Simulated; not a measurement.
## Run report: MgO$_{2}$, band-structure calculation (part 2 of 2)

The same run, continued: MgO$_{2}$ (C2/m, 3 atoms in the cell); DFT, HSE06, plane waves, PAW, no spin polarisation; cutoff 420 eV, 6×6×6 k-mesh, fixed occupations. The structure derives from a Materials Project entry. The geometry comes from this level: r2SCAN (a point of a series of strains). It belongs to a series of runs on one base structure; here: uniaxial_x strain -0.4%.

## File bands.tsv
```
# k_distance	band_0	band_1	band_2	band_3	band_4	band_5	band_6	band_7	band_8	band_9	band_10	band_11	band_12	band_13	band_14
# fermi_ev = 5.616920
# lock_threshold_ev = 1e-6
# [0, 0, 0] at k_distance = 0.000000
# [0.5, 0.5, 0.5] at k_distance = 0.907477
# [0.787133904, 0.212866096, 0.5] at k_distance = 2.055243
# [0.5, -0.212866096, 0.212866096] at k_distance = 2.739425
# [0.5, 0, 0] at k_distance = 3.587640
# [0.356433048, -0.356433048, 0] at k_distance = 4.363915
# [0.643566952, 0, 0.356433048] at k_distance = 4.989640
# [0.5, 0, 0.5] at k_distance = 5.561716
# levels_relative_to = fermi_ev
# free_energy_ev = -3058.373935
# largest_residual_norms_ev = 4.353e-5 1.047e-4 1.817e-4 2.149e-4 3.832e-4 2.673e-4 3.650e-4 4.953e-4 1.285e-3 9.937e-4 1.182e-3 6.883e-4 8.408e-4 1.794e-3 1.486e-3
0.000000	-77.662192	-42.576857	-42.553633	-42.553134	-23.233387	-15.787032	-7.817751	-3.699399	-3.679150	-0.923790	-0.914266	6.790932	7.749344	14.767127	16.565206
0.907477	-77.662056	-42.581756	-42.553735	-42.553241	-22.651953	-17.627239	-4.742716	-4.275845	-4.263202	-0.023663	0.000000	4.740646	7.070524	12.271836	16.753171
2.055243	-77.658924	-42.587365	-42.576238	-42.570833	-22.500379	-16.444579	-6.522825	-5.594888	-4.962888	-2.246724	-0.794841	6.515364	12.325614	12.530466	15.477770
2.739425	-77.658945	-42.586463	-42.576844	-42.570959	-22.499568	-16.454829	-6.505367	-5.590601	-4.960111	-2.245874	-0.796658	6.491078	12.368255	12.512475	15.443159
3.587640	-77.659196	-42.597301	-42.570486	-42.562574	-22.624085	-16.134928	-6.701211	-6.642835	-4.090900	-1.408042	-1.268782	6.913679	10.864041	13.001596	15.006117
4.363915	-77.658867	-42.584760	-42.580130	-42.570498	-22.511449	-16.364994	-6.465441	-5.479091	-5.436629	-1.989924	-0.991912	6.589492	12.050409	13.246885	15.141073
4.989640	-77.658854	-42.585504	-42.579488	-42.570495	-22.513442	-16.352629	-6.481020	-5.486778	-5.451952	-1.971119	-0.993194	6.615243	11.998115	13.294420	15.198739
5.561716	-77.659175	-42.595597	-42.571802	-42.563036	-22.518042	-16.560685	-6.038369	-5.936626	-4.806877	-2.297707	-0.200754	6.173502	9.957418	13.700286	15.139857
```

## File rho_z.tsv
```
# z_ang	rho[e/angstrom^3]
# format = dft-planar-average/11
# lattice	1.571849518	0.911335351	3.461898111
# lattice	-1.571849518	0.911335351	3.461898111
# lattice	0.000000000	-1.822670701	3.461898111
# sites	3
# site	12	0.000000000	0.000000000	0.000000000
# site	8	0.000000000	-0.002978408	4.457252552
# site	8	0.000000000	0.002978408	5.928441780
0.000000	1.210703e0
0.144904	1.133669e0
0.289807	9.345104e-1
0.434711	6.912703e-1
0.579615	4.870152e-1
0.724518	3.734118e-1
0.869422	3.598828e-1
1.014326	4.256889e-1
1.159229	5.381681e-1
1.304133	6.671257e-1
1.449037	7.936129e-1
1.593940	9.089695e-1
1.738844	1.003582e0
1.883748	1.059379e0
2.028651	1.059379e0
2.173555	1.003582e0
2.318459	9.089695e-1
2.463362	7.936129e-1
2.608266	6.671257e-1
2.753170	5.381681e-1
2.898073	4.256889e-1
3.042977	3.598828e-1
3.187881	3.734118e-1
3.332784	4.870152e-1
3.477688	6.912703e-1
3.622592	9.345104e-1
3.767495	1.133669e0
```

## File v_z.tsv
```
# z_ang	v_es[eV]	v_tot[eV]
# format = dft-planar-average/11
# xc	hse06
# density_cutoff_ev	1680
# datasets	Mg=:simpson_from_first_knot:soft:fock:shift=0	O=:simpson_from_first_knot:soft:fock:shift=0
# lattice	1.571849518	0.911335351	3.461898111
# lattice	-1.571849518	0.911335351	3.461898111
# lattice	0.000000000	-1.822670701	3.461898111
# sites	3
# site	12	0.000000000	0.000000000	0.000000000
# site	8	0.000000000	-0.002978408	4.457252552
# site	8	0.000000000	0.002978408	5.928441780
0.000000	3.051025e-1	-6.470633e0
0.144904	5.718348e-1	-6.230263e0
0.289807	1.321190e0	-5.568241e0
0.434711	2.437447e0	-4.616041e0
0.579615	3.696773e0	-3.593451e0
0.724518	4.618815e0	-2.948389e0
0.869422	4.963434e0	-2.903219e0
1.014326	4.904535e0	-3.306685e0
1.159229	4.501467e0	-4.116114e0
1.304133	3.585608e0	-5.470489e0
1.449037	2.368709e0	-7.103803e0
1.593940	1.272554e0	-8.542529e0
1.738844	4.922609e-1	-9.552323e0
1.883748	7.921420e-2	-1.007281e1
2.028651	7.921420e-2	-1.007281e1
2.173555	4.922609e-1	-9.552323e0
2.318459	1.272554e0	-8.542529e0
2.463362	2.368709e0	-7.103803e0
2.608266	3.585608e0	-5.470489e0
2.753170	4.501467e0	-4.116114e0
2.898073	4.904535e0	-3.306685e0
3.042977	4.963434e0	-2.903219e0
3.187881	4.618815e0	-2.948389e0
3.332784	3.696773e0	-3.593451e0
3.477688	2.437447e0	-4.616041e0
3.622592	1.321190e0	-5.568241e0
3.767495	5.718348e-1	-6.230263e0
```

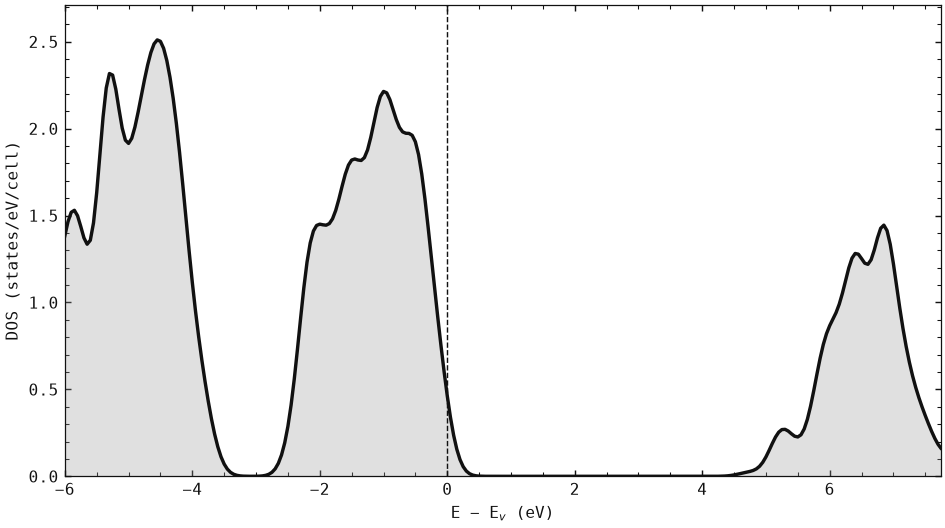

*Density of states (the curve is built from the levels of the k mesh with Gaussians 0.4 eV wide, which also blur the band edges), with energies from the valence-band top.*

There is a gap of 4.74 eV on the k-point mesh. Small ripples come from the finite k-point mesh.

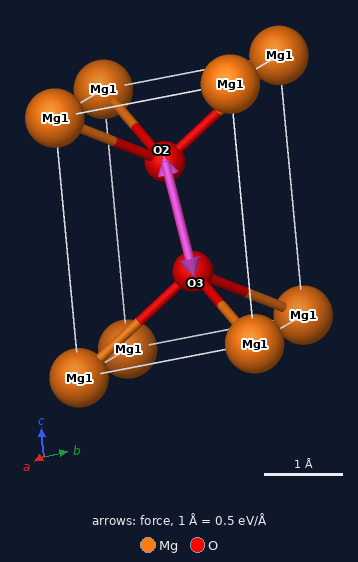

*Forces on the atoms as pink arrows (ball-and-stick view of the reduced cell, seen slightly off an axis; atoms are numbered from 1 in the order of the input).*

The largest act on O2, O3 (0.77 eV/Å). The geometry is not a stationary point of this energy.

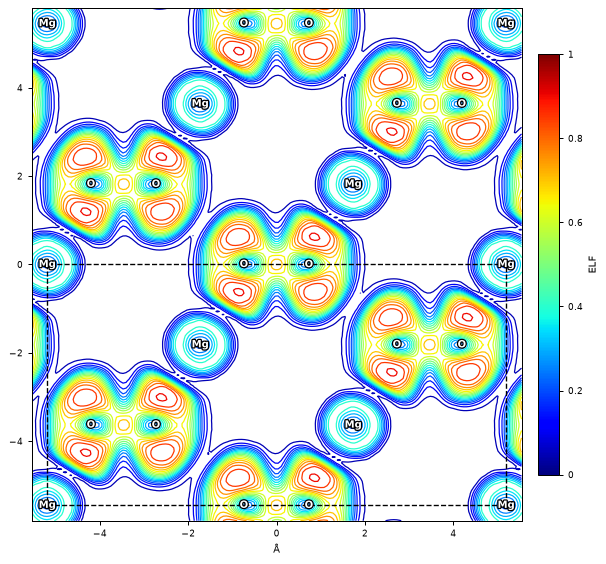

*ELF on the (110) plane of the conventional cell.*

The section cuts through Mg and O sites. Mg–O (2.07 Å): the ELF is about 0.35 at the midpoint. The fields are those of the smooth PAW valence density.

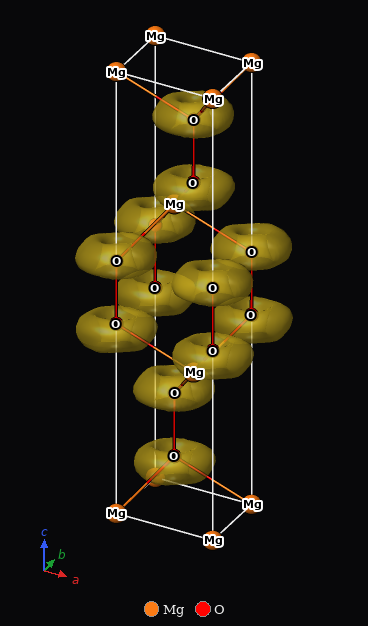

*Isosurface of the ELF at 0.8 (yellow), seen slightly off an axis. Only the valence region is drawn (cores and ρ < 0.01 e/Å³ removed). Sticks mark near contacts. The outline is the cell set on symmetry axes.*

Values along some short contacts: Mg–O (2.07 Å): the ELF is about 0.35 at the midpoint.

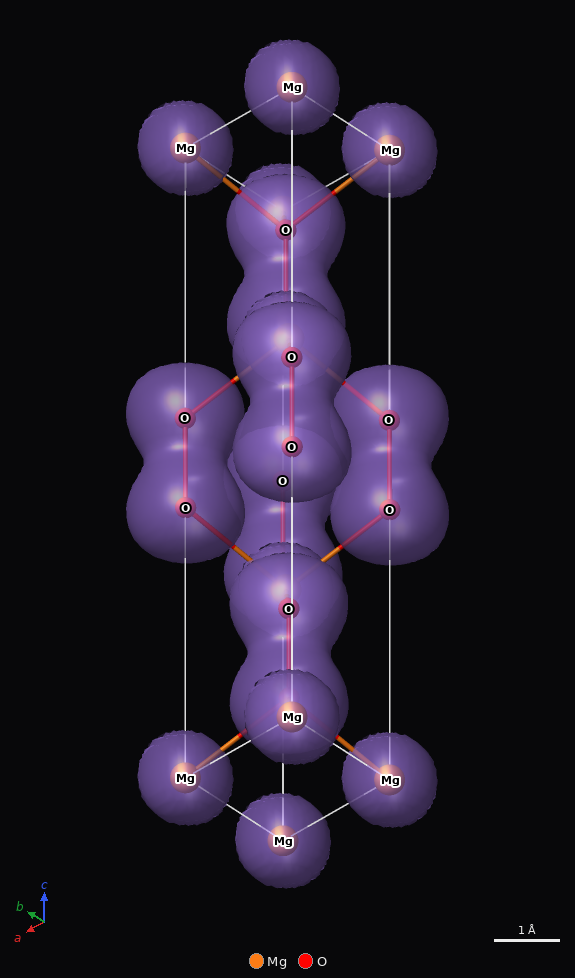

*Isosurface of the valence electron density at 0.5 e/Å³ (purple), seen at an oblique angle. Sticks mark near contacts. The outline is the cell set on symmetry axes.*

At this value the density breaks into separate islands; it holds about 85 % of the electrons treated as valence (semicore included). It is pinched off along the Mg–O (2.07 Å) contacts. On the grid the lowest density along these lines, outside the cores, is 1.8 e/Å³ (O–O, 1.47 Å) and 0.3 e/Å³ (Mg–O, 2.07 Å).

This output came from the following input.

## Input file
```yaml
crystal:
  lattice:
    - [1.5718495177, 0.9113353506, 3.4618981106]
    - [-1.5718495177, 0.9113353506, 3.4618981106]
    - [0.0, -1.8226707012, 3.4618981106]
  atoms:
    - { symbol: Mg, position: [0.0, 0.0, 0.0] }
    - { symbol: O, position: [0.4286276254, 0.4286276254, 0.4302617152] }
    - { symbol: O, position: [0.5713723746, 0.5713723746, 0.5697382848] }
kpoints:
  mp_grid: { grid: [6, 6, 6] }
  band_path:
    path:
      - [0.0, 0.0, 0.0]
      - [0.5, 0.5, 0.5]
      - [0.787133904, 0.212866096, 0.5]
      - [0.5, -0.212866096, 0.212866096]
      - [0.5, 0.0, 0.0]
      - [0.356433048, -0.356433048, 0.0]
      - [0.643566952, 0.0, 0.356433048]
      - [0.5, 0.0, 0.5]
    npoints: 1
hamiltonian:
  xc: hse06
scf:
  occupations: { method: fixed }
  n_extra_bands: 4
output:
  forces: true
  stress: true
  eigenvalues: true
  write_density: true
  write_potential: true
  elf: true
  volumetric_format: npy
```

Run as:
```bash
dft run input.yaml --threads 4 --pin off --max-ram 3686MiB --backend cpu --events-out ev --progress --plain --runs-dir out
```

## Key numbers

```json
{"quantity": "outcome", "value": "converged"}
{"quantity": "space group (tolerance 0.01 Å)", "value": "C2/m (12)"}
{"quantity": "electrons treated", "value": "22"}
{"quantity": "free energy", "value": "−3058.3739 eV"}
{"quantity": "Fermi energy", "value": "5.617 eV"}
{"quantity": "gap on the k-point mesh", "value": "4.74 eV"}
{"quantity": "pressure", "value": "−0.88 GPa"}
{"quantity": "largest force (length of the vector)", "value": "0.774 eV/Å"}
{"quantity": "hardware", "value": "4 threads of Arm Neoverse N1, 16 GiB of memory available, shared host"}
{"quantity": "wall time", "value": "47 s (CPU time 2.8 min)"}
{"quantity": "peak memory", "value": "1.1 GiB"}
```

## Notes

The program warns: the exchange loop's threshold is looser than advised for the stress; the SCF threshold is looser than advised for the printed stress.
